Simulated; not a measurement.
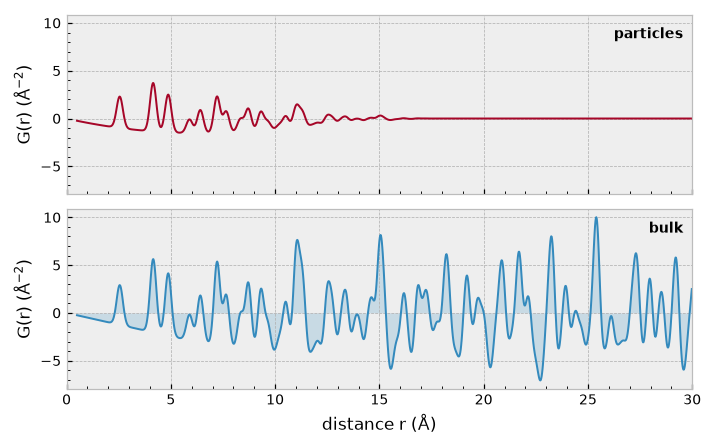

Computed X-ray G(r), with each pair weighted by the product of the atomic numbers (X-ray weights at Q = 0) and a uniform peak width σ = 0.15 Å, for spherical particles of Ge with the bulk structure: the bulk G(r) is multiplied by the envelope of a sphere of diameter D, 1 − 3r/2D + r³/2D³, with no surface relaxation. The number density is 0.0391 atoms per Å³. It is based on the end point of a relaxation with DFT, BLYP, plane waves (420 eV) with PAW, scalar-relativistic.

> How large are the particles?

About 18 Å (1.8 nm): the signal is half of the bulk amplitude at r ≈ 6.2 Å and vanishes at r = D, fading from view somewhat earlier.

> Roughly how many atoms does one particle hold?

About 120 (number density 0.0391 Å⁻³ times πD³/6).

Run time: a run of the BLYP relaxation behind this (2 atoms in its input) took 0.98 s on 4 threads (processor not recorded). The program was a development build.
